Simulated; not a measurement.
TiO₂ (space group P-3m1, No. 164): the geometry relaxed with DFT PBE, scalar-relativistic, plane waves, PAW.

```cif
data_structure
_symmetry_space_group_name_H-M 'P-3m1'
_symmetry_Int_Tables_number 164
_cell_length_a 2.9896
_cell_length_b 2.9896
_cell_length_c 5.4121
_cell_angle_alpha 90.000
_cell_angle_beta 90.000
_cell_angle_gamma 120.000
_cell_volume 41.89
loop_
_atom_site_label
_atom_site_type_symbol
_atom_site_symmetry_multiplicity
_atom_site_Wyckoff_symbol
_atom_site_fract_x
_atom_site_fract_y
_atom_site_fract_z
_atom_site_occupancy
Ti1 Ti 1 a 0.00000 0.00000 0.00000 1
O1 O 2 d 0.33333 0.66667 0.17826 1
```

Describe how the polyhedra about Ti are linked (bonds: O–Ti below 2.2 Å).

Ti: TiO6 octahedron, sharing edges with six neighbours.

They form layers of edge-sharing octahedra parallel to (001).

Centre to centre across a shared edge: 2.99 Å.

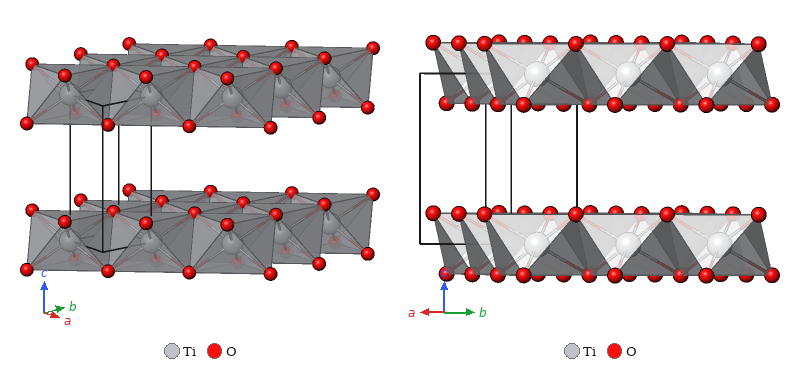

Polyhedra are drawn about Ti (bonds: O–Ti below 2.2 Å); other atoms are plain spheres. Two views of the same piece.

Run time: the PBE cell relaxation behind this (6 atoms in its input) needed 36 s on one thread of Intel Xeon Platinum 8488C (Sapphire Rapids), with a peak memory of 0.6 GiB. The host was shared, so the time is rough. The program was a development build.
